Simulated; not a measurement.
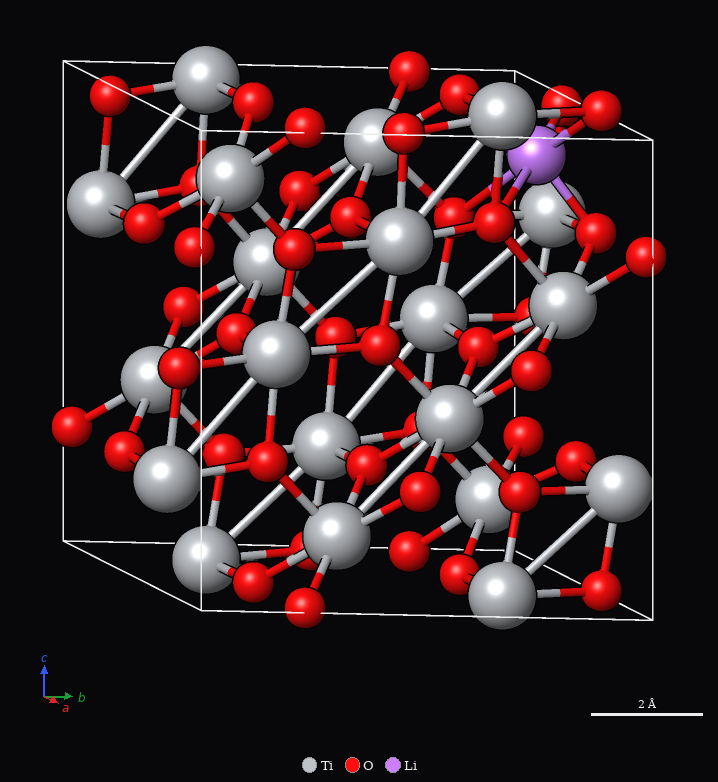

**Figure 1.** The input geometry (ball-and-stick view of the cell of the calculation, seen slightly off an axis). An atom can appear more than once, as a periodic image.

Single-point calculation, with input and output: LiTi$_{16}$O$_{32}$ (part 1 of 3)

System: LiTi$_{16}$O$_{32}$ (defect cell, 49 atoms in the cell).
Method: DFT PBE, scalar-relativistic, plane waves, PAW, spin-polarised.

The structure derives from a Materials Project entry.

The program's output
```
Engine: dft, aarch64-unknown-linux-gnu
Pseudopotentials: kind: paw
Pseudopotential: Ti, paw, valence charge 12, recommended cutoff 420 eV (normal), Ti.paw
Pseudopotential: O, paw, valence charge 6, recommended cutoff 420 eV (normal), O.paw
Pseudopotential: Li, paw, valence charge 3, recommended cutoff 420 eV (normal), Li.paw
Functional definition: PBE
  parameter kappa = 0.804
  parameter beta = 0.06672455060314922
  exchange = pbe_x(kappa = kappa, mu = beta*pi^2/3)
  correlation = pbe_c(beta = beta)
Crystal: 49 atoms, lattice volume = 514.090 Å³
Basis set: ecut = 420 eV, 10071 PW (Γ), exchange–correlation on 90×120×120 points (8 copies of the dense FFT grid, shifted against one another)
Bands: 243, of which v1, the nominal top of the filled ones, is band 194 counted from 1 (193 counted from 0)
Symmetry: 1 space group operations
Space group: P1 (ITA 1), of the structure as read, at distance tolerance 8.0e-5 Å
Magnetic group: BNS 1.1 (UNI 1), of the structure as read, at distance tolerance 8.0e-5 Å
k-points: 8
Non-local potential: Ti, projectors of the file, l = 0: 3, l = 1: 2, l = 2: 3, l = 3: 1
Non-local potential: O, projectors of the file, l = 0: 2, l = 1: 2, l = 2: 1
Non-local potential: Li, projectors of the file, l = 0: 3, l = 1: 2, l = 2: 1
PAW form: soft (Blöchl's): semilocal exchange-correlation on the pseudo side does not see the compensation charge
PAW one-centre angular grid: Ti, 590 points (default); XC on 64 Gauss nodes
PAW one-centre angular grid: O, 110 points (default); XC on 64 Gauss nodes
PAW one-centre angular grid: Li, 110 points (default); XC on 64 Gauss nodes
Initial density: superposition of atomic densities (chi_scale 0.1, normalization cell, long waves kept (reshape's long-wave potential 0.08 eV rms))
Starting moments: Σ|m| = 1 μB on 5 of 49 sites
Initial wavefunctions: pseudopotential atomic-orbital guess
Functional: x = pbe(κ = 0.804, μ = 0.2195149727645171), c = pbe(β = 0.06672455060314922)
SCF iter   1: F=—  HF=-58417.028232 eV  |F-HF|=—  |Δ(HF+E_count)|=         —  Δρ=3.01e-2 (↑3.01e-2 ↓2.96e-2)  dr2=1.89e1  dr2_m=1.10e-1  M=0.090 μB ∫|m|=0.174 μB  β_m=0.30  ethr=3.10e-3  ⟨swp⟩=5.0  Hψ=14245  notcnv=0  defer=22
Mixer restart at iter 1: flushing history
preconditioner: auto → Kerker (q_TF=auto, 2.602 Å⁻¹)  [metal: Δε(μ)=0.011 eV  Ē_g=9.480 eV  σ=0.050 eV  W_gap=0.12  n_scr=156 (ndim 8)  ℏωp=26.3 eV  f_vac=0.000  D(μ)=23.02/eV (n_scr^D=172)]
spin=Collinear: Kerker preconditioning applied to the charge; magnetization (m = ρ↑ − ρ↓) channel mixes plain (no charge-response kernel on spin).
SCF iter   2: F=—  HF=-58418.040889 eV  |F-HF|=—  |Δ(HF+E_count)|=    1.01e0  Δρ=2.12e-2 (↑2.01e-2 ↓2.12e-2)  dr2=8.78e0  dr2_m=6.07e-2  M=0.054 μB ∫|m|=0.131 μB  β_m=0.52  ethr=3.10e-3  ⟨swp⟩=2.0  Hψ=4620  notcnv=0  defer=628
SCF iter   3: F=—  HF=-58423.905502 eV  |F-HF|=—  |Δ(HF+E_count)|=    5.86e0  Δρ=1.13e-2 (↑1.07e-2 ↓1.13e-2)  dr2=3.94e0  dr2_m=7.38e-3  M=0.031 μB ∫|m|=0.068 μB  β_m=0.62  ethr=2.27e-3  ⟨swp⟩=2.0  Hψ=6007  notcnv=0  defer=628
SCF iter   4: F=—  HF=-58424.423634 eV  |F-HF|=—  |Δ(HF+E_count)|=   5.18e-1  Δρ=6.10e-3 (↑6.10e-3 ↓5.98e-3)  dr2=1.34e0  dr2_m=4.91e-5  M=0.017 μB ∫|m|=0.030 μB  β_m=0.65  ethr=1.02e-3  ⟨swp⟩=2.0  Hψ=6481  notcnv=0  defer=564
SCF iter   5: F=—  HF=-58424.385534 eV  |F-HF|=—  |Δ(HF+E_count)|=   3.81e-2  Δρ=3.37e-3 (↑3.37e-3 ↓3.36e-3)  dr2=6.20e-1  dr2_m=1.11e-4  M=0.014 μB ∫|m|=0.023 μB  β_m=0.71  ethr=3.47e-4  ⟨swp⟩=2.0  Hψ=5278  notcnv=0  defer=564
SCF iter   6: F=—  HF=-58424.467196 eV  |F-HF|=—  |Δ(HF+E_count)|=   8.17e-2  Δρ=2.65e-3 (↑2.65e-3 ↓2.61e-3)  dr2=3.21e-1  dr2_m=1.20e-5  M=0.016 μB ∫|m|=0.022 μB  β_m=0.62  ethr=1.60e-4  ⟨swp⟩=2.0  Hψ=5630  notcnv=0  defer=564
SCF iter   7: F=—  HF=-58424.435581 eV  |F-HF|=—  |Δ(HF+E_count)|=   3.16e-2  Δρ=9.93e-4 (↑9.93e-4 ↓9.81e-4)  dr2=6.06e-2  dr2_m=5.16e-6  M=0.015 μB ∫|m|=0.021 μB  β_m=0.74  ethr=8.30e-5  ⟨swp⟩=2.1  Hψ=5186  notcnv=0  defer=556
SCF iter   8: F=—  HF=-58424.434087 eV  |F-HF|=—  |Δ(HF+E_count)|=   1.49e-3  Δρ=1.15e-3 (↑1.15e-3 ↓1.14e-3)  dr2=5.31e-2  dr2_m=7.27e-7  M=0.015 μB ∫|m|=0.020 μB  β_m=0.65  ethr=1.57e-5  ⟨swp⟩=2.0  Hψ=5538  notcnv=0  defer=556
SCF iter   9: F=—  HF=-58424.429779 eV  |F-HF|=—  |Δ(HF+E_count)|=   4.31e-3  Δρ=7.24e-4 (↑7.24e-4 ↓7.24e-4)  dr2=2.09e-2  dr2_m=2.62e-6  M=0.016 μB ∫|m|=0.020 μB  β_m=0.56  ethr=1.37e-5  ⟨swp⟩=2.0  Hψ=5270  notcnv=0  defer=556
SCF iter  10: F=—  HF=-58424.430079 eV  |F-HF|=—  |Δ(HF+E_count)|=   3.00e-4  Δρ=2.82e-4 (↑2.70e-4 ↓2.82e-4)  dr2=3.55e-3  dr2_m=1.29e-6  M=0.016 μB ∫|m|=0.020 μB  β_m=0.64  ethr=5.41e-6  ⟨swp⟩=1.0  Hψ=3888  notcnv=0  defer=556
SCF iter  11: F=—  HF=-58424.431087 eV  |F-HF|=—  |Δ(HF+E_count)|=   1.01e-3  Δρ=1.90e-4 (↑1.90e-4 ↓1.90e-4)  dr2=1.96e-3  dr2_m=1.68e-7  M=0.017 μB ∫|m|=0.021 μB  β_m=0.69  ethr=9.17e-7  ⟨swp⟩=2.0  Hψ=5186  notcnv=0  defer=556
SCF iter  12: F=—  HF=-58424.431133 eV  |F-HF|=—  |Δ(HF+E_count)|=   4.65e-5  Δρ=1.75e-4 (↑1.75e-4 ↓1.73e-4)  dr2=1.23e-3  dr2_m=7.09e-8  M=0.018 μB ∫|m|=0.022 μB  β_m=0.62  ethr=5.07e-7  ⟨swp⟩=2.1  Hψ=5152  notcnv=0  defer=556
SCF iter  13: F=—  HF=-58424.431061 eV  |F-HF|=—  |Δ(HF+E_count)|=   7.21e-5  Δρ=8.46e-5 (↑8.33e-5 ↓8.46e-5)  dr2=2.95e-4  dr2_m=4.79e-8  M=0.018 μB ∫|m|=0.023 μB  β_m=0.60  ethr=3.18e-7  ⟨swp⟩=2.1  Hψ=4796  notcnv=0  defer=556
SCF iter  14: F=—  HF=-58424.431058 eV  |F-HF|=—  |Δ(HF+E_count)|=   3.19e-6  Δρ=4.78e-5 (↑4.78e-5 ↓4.53e-5)  dr2=7.65e-5  dr2_m=5.75e-8  M=0.019 μB ∫|m|=0.024 μB  β_m=0.63  ethr=7.62e-8  ⟨swp⟩=2.1  Hψ=5141  notcnv=0  defer=555
SCF iter  15: F=—  HF=-58424.431196 eV  |F-HF|=—  |Δ(HF+E_count)|=   1.38e-4  Δρ=2.72e-5 (↑2.72e-5 ↓2.71e-5)  dr2=2.58e-5  dr2_m=5.31e-8  M=0.020 μB ∫|m|=0.026 μB  β_m=0.67  ethr=1.98e-8  ⟨swp⟩=2.1  Hψ=7033  notcnv=0  defer=554
SCF iter  16: F=—  HF=-58424.431197 eV  |F-HF|=—  |Δ(HF+E_count)|=   9.98e-7  Δρ=1.71e-5 (↑1.71e-5 ↓1.71e-5)  dr2=8.72e-6  dr2_m=6.10e-8  M=0.021 μB ∫|m|=0.027 μB  β_m=0.70  ethr=6.67e-9  ⟨swp⟩=2.0  Hψ=5365  notcnv=0  defer=554
SCF iter  17: F=—  HF=-58424.431197 eV  |F-HF|=—  |Δ(HF+E_count)|=   2.31e-7  Δρ=1.32e-5 (↑1.32e-5 ↓1.29e-5)  dr2=5.88e-6  dr2_m=6.60e-8  M=0.022 μB ∫|m|=0.028 μB  β_m=0.63  ethr=2.25e-9  ⟨swp⟩=2.0  Hψ=5727  notcnv=0  defer=554
SCF iter  18: F=—  HF=-58424.431197 eV  |F-HF|=—  |Δ(HF+E_count)|=   1.19e-7  Δρ=8.42e-6 (↑6.90e-6 ↓8.42e-6)  dr2=1.56e-6  dr2_m=7.27e-8  M=0.023 μB ∫|m|=0.030 μB  β_m=0.70  ethr=1.52e-9  ⟨swp⟩=2.0  Hψ=4963  notcnv=0  defer=554
SCF iter  19: F=—  HF=-58424.431197 eV  |F-HF|=—  |Δ(HF+E_count)|=   1.65e-7  Δρ=7.53e-6 (↑7.15e-6 ↓7.53e-6)  dr2=1.42e-6  dr2_m=7.88e-8  M=0.024 μB ∫|m|=0.031 μB  β_m=0.73  ethr=4.04e-10  ⟨swp⟩=2.0  Hψ=4817  notcnv=0  defer=554
SCF iter  20: F=—  HF=-58424.431197 eV  |F-HF|=—  |Δ(HF+E_count)|=   6.06e-8  Δρ=5.75e-6 (↑5.74e-6 ↓5.75e-6)  dr2=5.04e-7  dr2_m=8.56e-8  M=0.025 μB ∫|m|=0.032 μB  β_m=0.76  ethr=3.68e-10  ⟨swp⟩=2.0  Hψ=4737  notcnv=0  defer=554
SCF iter  21: F=—  HF=-58424.431198 eV  |F-HF|=—  |Δ(HF+E_count)|=   1.34e-7  Δρ=5.97e-6 (↑5.97e-6 ↓5.58e-6)  dr2=3.86e-7  dr2_m=9.91e-8  M=0.027 μB ∫|m|=0.034 μB  β_m=0.84  ethr=1.30e-10  ⟨swp⟩=2.0  Hψ=5700  notcnv=0  defer=554
SCF iter  22: F=—  HF=-58424.431198 eV  |F-HF|=—  |Δ(HF+E_count)|=   1.70e-7  Δρ=6.42e-6 (↑6.42e-6 ↓5.84e-6)  dr2=4.51e-7  dr2_m=1.15e-7  M=0.029 μB ∫|m|=0.037 μB  β_m=0.92  ethr=9.97e-11  ⟨swp⟩=2.0  Hψ=6599  notcnv=0  defer=554
SCF iter  23: F=—  HF=-58424.431198 eV  |F-HF|=—  |Δ(HF+E_count)|=   1.51e-7  Δρ=6.97e-6 (↑5.02e-6 ↓6.97e-6)  dr2=1.89e-7  dr2_m=1.30e-7  M=0.031 μB ∫|m|=0.040 μB  β_m=0.96  ethr=9.97e-11  ⟨swp⟩=2.0  Hψ=5488  notcnv=0  defer=554
SCF iter  24: F=-58424.431198 eV  HF=-58424.431198 eV  |F-HF|=3.78e-7  |Δ(HF+E_count)|=   6.05e-7  Δρ=8.33e-6 (↑8.33e-6 ↓6.39e-6)  dr2=5.24e-7  dr2_m=1.83e-7  M=0.037 μB ∫|m|=0.047 μB  β_m=0.83  ethr=4.87e-11  ⟨swp⟩=2.1  Hψ=7185  notcnv=0  defer=554
SCF iter  25: F=-58424.431200 eV  HF=-58424.431199 eV  |F-HF|=6.88e-8  |Δ(HF+E_count)|=   1.01e-6  Δρ=8.24e-6 (↑7.61e-6 ↓8.24e-6)  dr2=1.52e-7  dr2_m=2.82e-7  M=0.046 μB ∫|m|=0.058 μB  β_m=0.91  ethr=4.87e-11  ⟨swp⟩=2.3  Hψ=7115  notcnv=0  defer=554
SCF iter  26: F=-58424.431202 eV  HF=-58424.431202 eV  |F-HF|=6.61e-8  |Δ(HF+E_count)|=   2.13e-6  Δρ=1.16e-5 (↑1.16e-5 ↓9.35e-6)  dr2=2.76e-7  dr2_m=4.73e-7  M=0.060 μB ∫|m|=0.076 μB  β_m=0.89  ethr=3.94e-11  ⟨swp⟩=2.9  Hψ=7782  notcnv=0  defer=554
SCF iter  27: F=-58424.431206 eV  HF=-58424.431206 eV  |F-HF|=3.84e-7  |Δ(HF+E_count)|=   4.38e-6  Δρ=1.40e-5 (↑1.34e-5 ↓1.40e-5)  dr2=2.20e-7  dr2_m=8.61e-7  M=0.083 μB ∫|m|=0.104 μB  β_m=0.94  ethr=3.94e-11  ⟨swp⟩=3.1  Hψ=8437  notcnv=0  defer=554
SCF iter  28: F=-58424.431216 eV  HF=-58424.431216 eV  |F-HF|=3.10e-7  |Δ(HF+E_count)|=   9.60e-6  Δρ=1.94e-5 (↑1.89e-5 ↓1.94e-5)  dr2=7.19e-7  dr2_m=1.64e-6  M=0.118 μB ∫|m|=0.149 μB  β_m=0.86  ethr=3.94e-11  ⟨swp⟩=3.2  Hψ=9850  notcnv=0  defer=554
SCF iter  29: F=-58424.431237 eV  HF=-58424.431236 eV  |F-HF|=8.34e-7  |Δ(HF+E_count)|=   2.07e-5  Δρ=2.63e-5 (↑2.63e-5 ↓2.55e-5)  dr2=9.59e-7  dr2_m=3.04e-6  M=0.172 μB ∫|m|=0.218 μB  β_m=0.78  ethr=3.94e-11  ⟨swp⟩=3.5  Hψ=10213  notcnv=0  defer=554
SCF iter  30: F=-58424.431280 eV  HF=-58424.431278 eV  |F-HF|=2.02e-6  |Δ(HF+E_count)|=   4.22e-5  Δρ=3.18e-5 (↑3.18e-5 ↓3.13e-5)  dr2=5.80e-7  dr2_m=4.61e-6  M=0.258 μB ∫|m|=0.327 μB  β_m=0.88  ethr=3.94e-11  ⟨swp⟩=4.0  Hψ=11523  notcnv=0  defer=554
SCF iter  31: F=-58424.431343 eV  HF=-58424.431343 eV  |F-HF|=1.54e-7  |Δ(HF+E_count)|=   6.41e-5  Δρ=2.67e-5 (↑2.51e-5 ↓2.67e-5)  dr2=1.66e-6  dr2_m=2.89e-6  M=0.389 μB ∫|m|=0.496 μB  β_m=0.94  ethr=3.94e-11  ⟨swp⟩=4.1  Hψ=11593  notcnv=0  defer=554
SCF iter  32: F=-58424.431349 eV  HF=-58424.431351 eV  |F-HF|=2.11e-6  |Δ(HF+E_count)|=   8.93e-6  Δρ=3.18e-5 (↑2.36e-5 ↓3.18e-5)  dr2=4.69e-6  dr2_m=2.74e-6  M=0.422 μB ∫|m|=0.539 μB  β_m=0.50  ethr=3.94e-11  ⟨swp⟩=3.2  Hψ=10087  notcnv=0  defer=554
SCF iter  33: F=-58424.431352 eV  HF=-58424.431356 eV  |F-HF|=3.41e-6  |Δ(HF+E_count)|=   4.30e-6  Δρ=3.18e-5 (↑1.74e-5 ↓3.18e-5)  dr2=5.91e-6  dr2_m=2.15e-6  M=0.466 μB ∫|m|=0.597 μB  β_m=0.75  ethr=3.94e-11  ⟨swp⟩=3.4  Hψ=10107  notcnv=0  defer=554
SCF iter  34: F=-58424.431352 eV  HF=-58424.431352 eV  |F-HF|=5.73e-8  |Δ(HF+E_count)|=   3.33e-6  Δρ=2.38e-5 (↑2.11e-5 ↓2.38e-5)  dr2=1.91e-6  dr2_m=2.00e-6  M=0.498 μB ∫|m|=0.643 μB  β_m=0.22  ethr=3.94e-11  ⟨swp⟩=3.2  Hψ=9507  notcnv=0  defer=554
SCF iter  35: F=-58424.431357 eV  HF=-58424.431357 eV  |F-HF|=3.70e-8  |Δ(HF+E_count)|=   4.47e-6  Δρ=1.24e-5 (↑1.24e-5 ↓8.78e-6)  dr2=3.27e-7  dr2_m=4.75e-7  M=0.441 μB ∫|m|=0.567 μB  β_m=0.83  ethr=3.94e-11  ⟨swp⟩=3.5  Hψ=10616  notcnv=0  defer=554
SCF iter  36: F=-58424.431358 eV  HF=-58424.431358 eV  |F-HF|=4.53e-7  |Δ(HF+E_count)|=   1.36e-6  Δρ=1.31e-5 (↑7.07e-6 ↓1.31e-5)  dr2=8.32e-7  dr2_m=4.15e-7  M=0.459 μB ∫|m|=0.590 μB  β_m=0.91  ethr=3.94e-11  ⟨swp⟩=3.1  Hψ=8343  notcnv=0  defer=550
SCF iter  37: F=-58424.431358 eV  HF=-58424.431358 eV  |F-HF|=5.43e-7  |Δ(HF+E_count)|=   1.62e-7  Δρ=1.21e-5 (↑7.10e-6 ↓1.21e-5)  dr2=8.92e-7  dr2_m=3.43e-7  M=0.466 μB ∫|m|=0.600 μB  β_m=0.96  ethr=3.94e-11  ⟨swp⟩=2.2  Hψ=7111  notcnv=0  defer=550
SCF iter  38: F=-58424.431359 eV  HF=-58424.431359 eV  |F-HF|=2.80e-7  |Δ(HF+E_count)|=   3.67e-7  Δρ=5.28e-6 (↑3.73e-6 ↓5.28e-6)  dr2=3.44e-7  dr2_m=5.04e-8  M=0.471 μB ∫|m|=0.607 μB  β_m=0.78  ethr=3.94e-11  ⟨swp⟩=2.1  Hψ=7012  notcnv=0  defer=550
SCF iter  39: F=-58424.431359 eV  HF=-58424.431359 eV  |F-HF|=1.68e-8  |Δ(HF+E_count)|=   1.37e-7  Δρ=1.21e-6 (↑1.21e-6 ↓9.95e-7)  dr2=2.57e-8  dr2_m=2.60e-9  M=0.466 μB ∫|m|=0.600 μB  β_m=0.85  ethr=3.94e-11  ⟨swp⟩=2.1  Hψ=6975  notcnv=0  defer=550
SCF iter  40: F=-58424.431359 eV  HF=-58424.431359 eV  |F-HF|=1.49e-8  |Δ(HF+E_count)|=   4.34e-9  Δρ=8.74e-7 (↑8.74e-7 ↓8.11e-7)  dr2=1.87e-8  dr2_m=7.13e-10  M=0.465 μB ∫|m|=0.600 μB  β_m=0.79  ethr=6.65e-12  ⟨swp⟩=7.5  Hψ=15486  notcnv=0
SCF iter  41: F=-58424.431359 eV  HF=-58424.431359 eV  |F-HF|=4.18e-9  |Δ(HF+E_count)|=    0.00e0  Δρ=5.97e-7 (↑5.97e-7 ↓3.62e-7)  dr2=5.99e-9  dr2_m=4.23e-10  M=0.466 μB ∫|m|=0.600 μB  β_m=0.84  ethr=4.84e-12  ⟨swp⟩=2.0  Hψ=7056  notcnv=0
SCF iter  42: F=-58424.431359 eV  HF=-58424.431359 eV  |F-HF|=3.29e-9  |Δ(HF+E_count)|=  6.69e-10  Δρ=4.64e-7 (↑4.64e-7 ↓4.07e-7)  dr2=3.98e-9  dr2_m=2.16e-10  M=0.466 μB ∫|m|=0.600 μB  ethr=1.55e-12  ⟨swp⟩=2.0  Hψ=7046  notcnv=0
SCF 1 converged in 42 iterations: F = -58424.431359 eV  dr2 = 3.98e-9
  greatest PAW one-centre occupation: 1.000 electrons in one spin orbital (limit 2), on the Li atom at site 48 (counted from 0), in its partial waves of l = 0
```

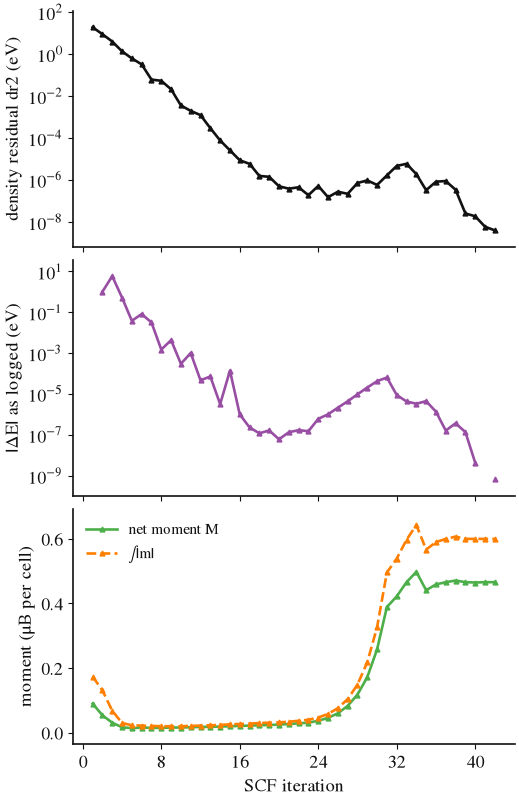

**Figure 2.** Convergence of the self-consistent field: density residual dr2, size of the energy change and magnetic moment against the SCF iteration. The residual falls unevenly and jumps up by a factor of two or more 5 times on the way down. The net moment goes from 0.1 to 0.5 μB per cell.

```
at 12 of the mixer's solves, the last at iteration 36, it left a direction of its history that read negative out of its fit and stepped the other way along it
SCF converged after 42 iterations
Magnetization: 0.4657 μB (193.7328 up, 193.2672 down)
Absolute magnetization: 0.6004 μB (∫|ρ↑−ρ↓|, with the PAW one-centre terms)
Spin contamination: 0.0040 ħ² per cell (⟨S²⟩ above its minimum at these occupations)
```

Timing: the run behind this (49 atoms in its input) needed 5.2 min of wall time on 4 threads of Arm Neoverse V2, with a peak memory of 3.4 GiB. Command: `dft run input.yaml --threads 4 --pin off --max-ram 10240MiB --backend cpu --events-out ev --progress --plain --runs-dir out`. The host was shared, and the program was a development build.
